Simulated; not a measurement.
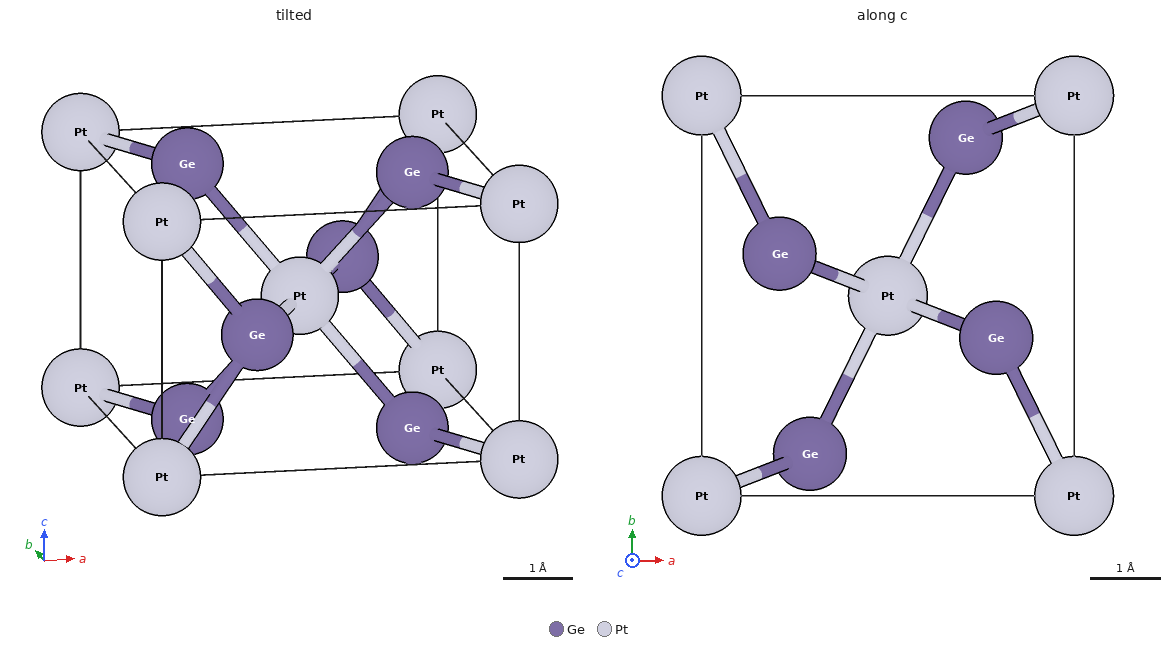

A ball-and-stick rendering, viewed slightly off an axis and along the c axis. One conventional unit cell is outlined, and atoms on its boundary appear in each equivalent place. Cell: a = 5.322 Å, b = 5.719 Å, c = 3.829 Å, α = 90.00°, β = 90.00°, γ = 90.00°.

Describe the crystal.

The compound is Ge2Pt. It belongs to space group Pnnm (No. 58) and has a primitive orthorhombic lattice. There are 6 atoms in the cell: 4 Ge, 2 Pt. The neighbours of Ge are three Pt and one Ge in a distorted tetrahedral arrangement (about 2.5 Å to Pt, 2.5 Å to Ge). The neighbours of Pt are six Ge in a distorted octahedral arrangement at about 2.5 Å. The bonds build a three-dimensional framework.

Its origin is a structure as deposited in the Crystallography Open Database. The geometry was optimised with DFT PBE, scalar-relativistic, plane waves, PAW.

The PBE cell relaxation behind this (6 atoms in its input) needed 90 s of wall time on one thread of Intel Xeon 6975P-C (Granite Rapids), with a peak memory of 0.47 GiB. The host was shared, so the time is rough. The program was a development build.
